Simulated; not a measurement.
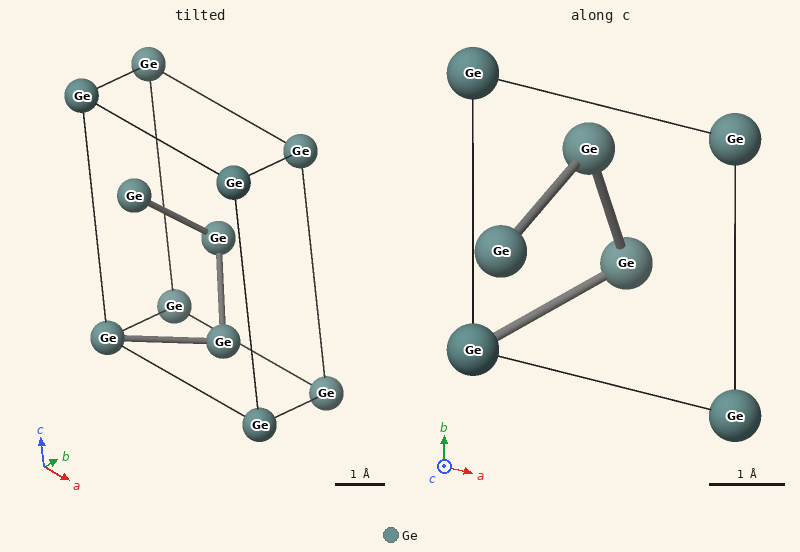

Ball-and-stick drawing of the structure, looking slightly off an axis and along the c axis. Lines trace the edges of the unit cell.

Ge, a = 3.85 Å, b = 3.85 Å, c = 5.50 Å, α = 105.77°, β = 109.81°, γ = 97.42°.

Theory: DFT LDA, scalar-relativistic, plane waves, PAW. Numerical settings: a basis cut at 420 eV, a 10×10×10 sampling of the Brillouin zone, Gaussian smearing of 0.15 eV, no spin polarisation.

How large a gap does the method give, if there is one?

Answer. No gap: in this calculation bands cross the Fermi level.

State the hydrostatic pressure.

Answer. The computed pressure is 6.5 GPa (compressed: it would expand). The stress isn't hydrostatic: its largest component is 10.1 GPa in size.

The initial geometry was a structure listed in the Materials Project. The cell was then strained or its atoms displaced on purpose. A calculation with the program used it as input.

At this level of theory the cell isn't at rest (compressed, at 6 GPa and force components up to 2.3 eV/Å), so its distances can differ from those at equilibrium, the more so the softer the solid.

Timing: the LDA single point behind this (4 atoms in its input) took 1.8 min (wall time) on one thread of Arm Neoverse V2, with a peak memory of 1 GiB. The command was `dft run input.yaml --threads 1 --pin off --max-ram 2560MiB --backend cpu --events-out ev --progress --plain --runs-dir out`. The host was shared, and the program was a development build.
